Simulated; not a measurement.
System: Rb2PtCl6.

Space group Fm-3m; the calculation finds a residual pressure of about 2 GPa at this fixed cell.

```cif
data_structure
_symmetry_space_group_name_H-M 'P 1'
_symmetry_Int_Tables_number 1
_cell_length_a 9.8840
_cell_length_b 9.8840
_cell_length_c 9.8840
_cell_angle_alpha 90.000
_cell_angle_beta 90.000
_cell_angle_gamma 90.000
_cell_volume 965.60
loop_
_atom_site_label
_atom_site_type_symbol
_atom_site_fract_x
_atom_site_fract_y
_atom_site_fract_z
_atom_site_occupancy
Rb1 Rb 0.25000 0.25000 0.25000 1
Rb2 Rb 0.75000 0.75000 0.25000 1
Rb3 Rb 0.75000 0.25000 0.75000 1
Rb4 Rb 0.25000 0.75000 0.75000 1
Rb5 Rb 0.75000 0.25000 0.25000 1
Rb6 Rb 0.25000 0.75000 0.25000 1
Rb7 Rb 0.25000 0.25000 0.75000 1
Rb8 Rb 0.75000 0.75000 0.75000 1
Pt1 Pt 0.00000 0.00000 0.00000 1
Pt2 Pt 0.50000 0.50000 0.00000 1
Pt3 Pt 0.50000 0.00000 0.50000 1
Pt4 Pt 0.00000 0.50000 0.50000 1
Cl1 Cl 0.23500 0.00000 0.00000 1
Cl2 Cl 0.73500 0.50000 0.00000 1
Cl3 Cl 0.73500 0.00000 0.50000 1
Cl4 Cl 0.23500 0.50000 0.50000 1
Cl5 Cl 0.00000 0.23500 0.00000 1
Cl6 Cl 0.50000 0.73500 0.00000 1
Cl7 Cl 0.50000 0.23500 0.50000 1
Cl8 Cl 0.00000 0.73500 0.50000 1
Cl9 Cl 0.76500 0.00000 0.00000 1
Cl10 Cl 0.26500 0.50000 0.00000 1
Cl11 Cl 0.26500 0.00000 0.50000 1
Cl12 Cl 0.76500 0.50000 0.50000 1
Cl13 Cl 0.50000 0.26500 0.00000 1
Cl14 Cl 0.00000 0.76500 0.00000 1
Cl15 Cl 0.00000 0.26500 0.50000 1
Cl16 Cl 0.50000 0.76500 0.50000 1
Cl17 Cl 0.00000 0.00000 0.23500 1
Cl18 Cl 0.50000 0.50000 0.23500 1
Cl19 Cl 0.50000 0.00000 0.73500 1
Cl20 Cl 0.00000 0.50000 0.73500 1
Cl21 Cl 0.50000 0.00000 0.26500 1
Cl22 Cl 0.00000 0.50000 0.26500 1
Cl23 Cl 0.00000 0.00000 0.76500 1
Cl24 Cl 0.50000 0.50000 0.76500 1
```

Method: DFT PBE, scalar-relativistic, plane waves, PAW.

What will a map of ρ − Σ ρ(atoms) show?

Answer. Cl–Pt (2.32 Å): Δρ is +0.05 e/Å³ at the midpoint, with a peak of 0.11 e/Å³ 1.0 Å from Cl: covalent bond charge.
Cl–Rb (3.50 Å): Δρ is about zero at the midpoint, so little or no bond charge builds up halfway.
Over the whole cell, outside the masked cores, the largest gain, 0.11 e/Å³, lies 1.0 Å from a chlorine nucleus and 1.3 Å from a platinum one, and the largest loss lies at the edge of the masked core of Pt.
The rearranged charge, half the integral of |Δρ|, is about 0.20 e an atom.
Bader charges: Rb +0.86, Pt +0.98 and Cl −0.45 e.

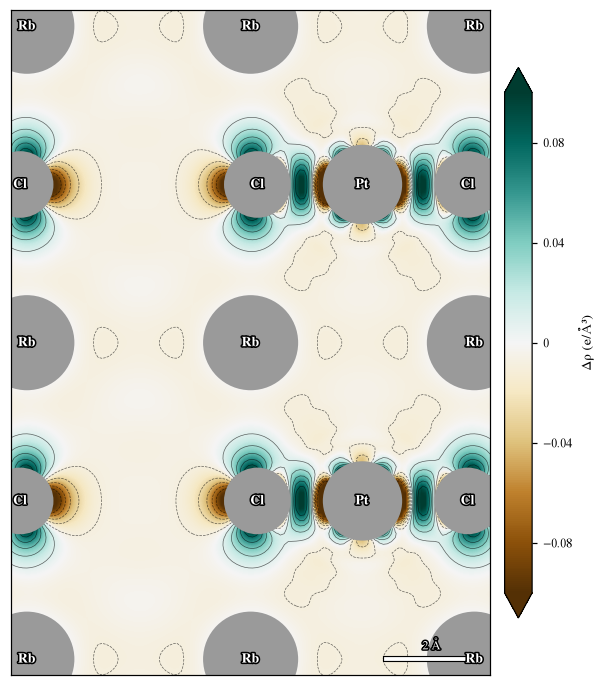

Computed deformation density: a map on the (110) plane of the conventional cell, with grey discs over the atomic cores.

Cores are masked to 1.0 Å (Rb), 0.9 Å (Pt) and 0.7 Å (Cl).

Core electrons are frozen (PAW), so the fields are smoothed inside the atomic spheres.

The run took 70 s on 1 thread of Arm Neoverse V1, with other jobs on the host, peak memory 0.5 GiB.
